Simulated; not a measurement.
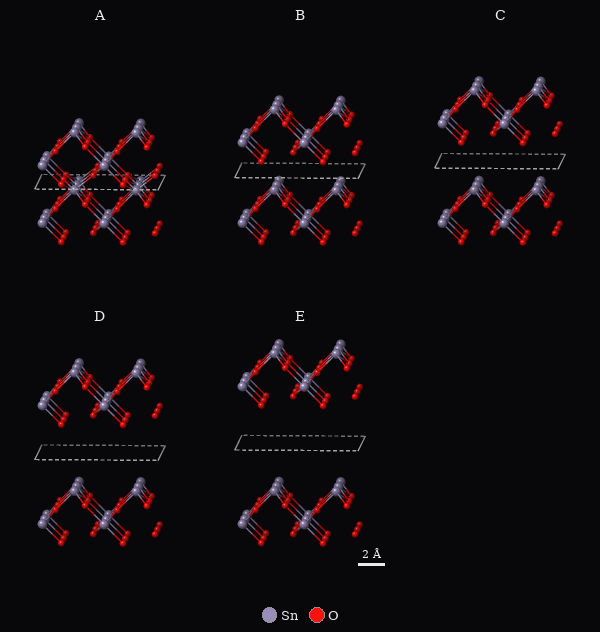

A scan of a crystal of SnO2 (P4_2/mnm) along one coordinate. A ball-and-stick model of the layers on both sides of the dashed plane, seen from the side, nearly along that plane.

Level of theory: DFT PBE, scalar-relativistic, plane waves, PAW. Settings: plane-wave cutoff 420 eV; k-point mesh 6 × 8 × 3; occupations gaussian; smearing width 0.05 eV; no spin polarisation. Energies (free energies at the smearing named) are counted from the relaxed crystal.

What is being scanned?

The crystal is pulled apart rigidly along the normal of the (1 0 0) plane of the conventional cell, at a cut between a plane of Sn below and one of O above, 0.93 Å apart. In the frames the opening is −0.30 Å (A), 1.50 Å (B), 3.00 Å (C), 4.50 Å (D), 6.00 Å (E). One cut stands in each cell, which starts 9.7 Å high; nothing is relaxed, and the dashed outline marks the cut. Their energies are 0.82 J/m², 5.39 J/m², 6.34 J/m², 6.49 J/m², 6.55 J/m².

Time and hardware: 12 of the runs behind this (PBE single point; inputs of 12 atoms) took 4.8 to 27 s of wall time each (median 9 s), on 2 threads of AMD EPYC 9R45 (Zen 5). The hosts were shared with other jobs. The program was a development build.
